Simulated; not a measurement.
**Geometry relaxation, with input and output: Al$_{10}$Ga$_{9}$N$_{17}$ (charge −1) (part 4 of 4)**

Continued. System: Al$_{10}$Ga$_{9}$N$_{17}$ (defect cell, 36 atoms in the cell, total charge −1). Method: DFT PBE, scalar-relativistic, plane waves, PAW, spin-polarised; cutoff 420 eV, 2×2×2 k-mesh, Gaussian smearing of 0.01 eV, collinear spins. The structure derives from a Materials Project entry. It belongs to a series of runs on one base structure; here: Al on a N site (c), charge -1, atoms relaxed at the host's cell.

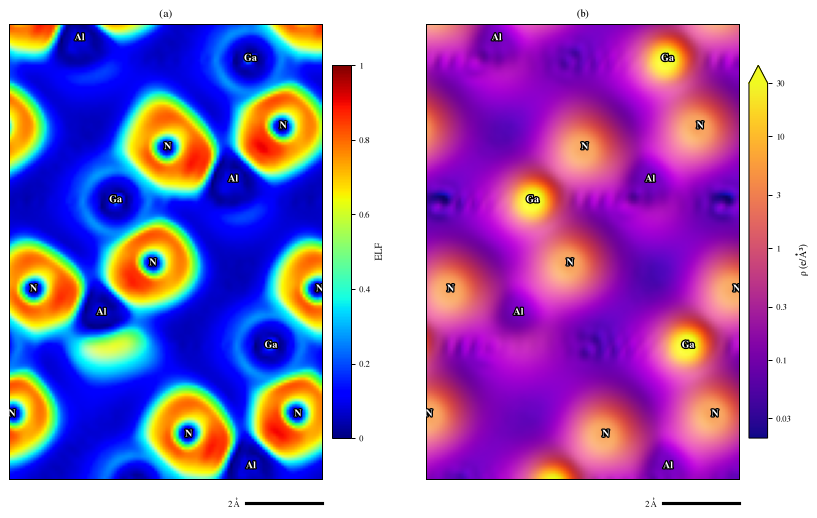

(a) electron localisation function; (b) valence electron density on the (11̄0) plane of the calculation cell. The plane passes through Al, Ga and N nuclei. Ga–N (1.94 Å): ρ is about 0.74 e/Å³ halfway; the ELF is about 0.45 at the midpoint. Ga–N (1.97 Å): the density is about 0.72 e/Å³ at the midpoint; the ELF is about 0.45 at the midpoint. Away from the nuclei the density in this plane falls to 0.02 e/Å³ at its lowest. The plotted fields are those of the smooth pseudo-waves, so they aren't physical inside the PAW spheres.

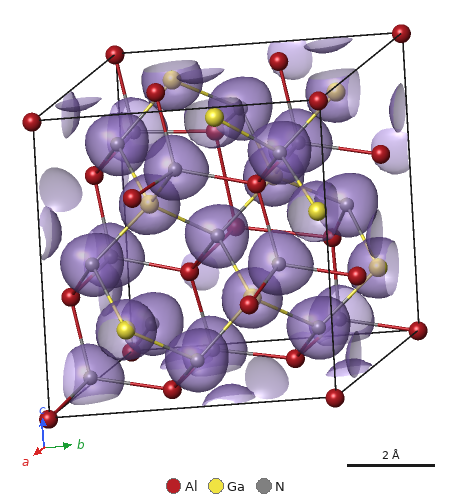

Isosurface of the valence pseudo-density at 1 e/Å³ (purple), seen slightly off an axis. Sticks mark near contacts. The outline is the calculation cell. At this value the density breaks into separate islands; it holds about 60 % of the electrons treated as valence (semicore included). It is pinched off along the Al–N (1.84 Å), Ga–N (1.92 Å), Al–Al (2.27 Å) and Al–N (1.88 Å) contacts. On the grid the lowest density along these lines, outside the cores, is 0.62 e/Å³ (Al–N, 1.84 Å), 0.76 e/Å³ (Ga–N, 1.92 Å), 0.42 e/Å³ (Al–Al, 2.27 Å) and 0.58 e/Å³ (Al–N, 1.88 Å).

The PBE relaxation behind this (36 atoms in its input) needed 2.4 min (wall time) on 4 threads of Arm Neoverse N1, with a peak memory of 1.6 GiB. Command: `dft run input.yaml --threads 4 --pin off --max-ram 8192MiB --backend cpu --events-out ev --progress --plain --runs-dir out`. The machine was shared with other jobs. The program was a development build.
